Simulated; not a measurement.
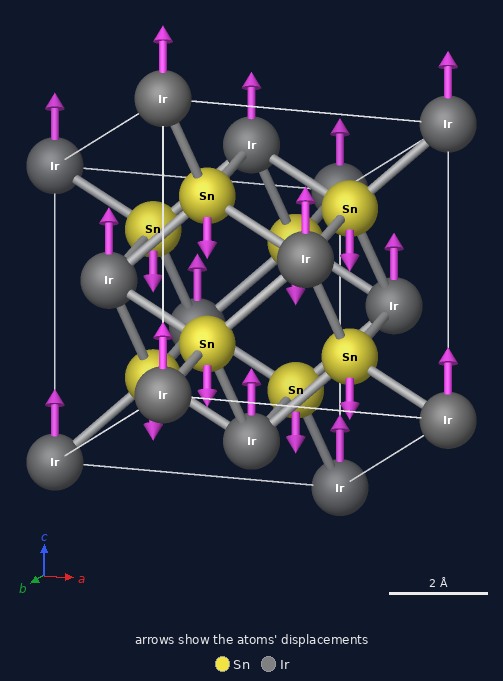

Phonons of crystalline Sn2Ir at 0.98 times its rest volume, at the zone centre. The optical levels lie at 155 (×3), 158 (×3) cm⁻¹. One mode is drawn. The pink arrows are the displacements of the atoms (eigenvector over the root of the mass), of arbitrary overall length and sign. The picture is a ball-and-stick view of the conventional cell (4 times the calculation's cell), seen from a free direction. Lengths and directions refer to the drawn axes.

All numbers below come from DFT LDA, scalar-relativistic, plane waves, PAW. Set-up: plane-wave cutoff 420 eV; k-point mesh 12 × 12 × 12; occupations fermi dirac; smearing width 0.15 eV; no spin polarisation.

The frequencies depend somewhat on the k-mesh and the smearing.

> Which of these frequencies is the drawn mode's?

The level at 155 cm⁻¹. This is the T₁u mode (triply degenerate; one member of the set is drawn), the lowest optical level, infrared-active by symmetry. The Ir sublattice moves against the Sn sublattice, along c; the kinetic energy is shared as Ir 55 %, Sn 45 %. The crystal is a metal, so free carriers screen the infrared response.

Timing: the LDA phonon run behind this took 87 s of wall time on one thread of Arm Neoverse V1, with a peak memory of 1.1 GiB. The command was `dft run input.yaml --threads 1 --pin off --max-ram 3072MiB --backend cpu --events-out ev --progress --plain --runs-dir out`. The host was shared, so the time is rough. The program was a development build.
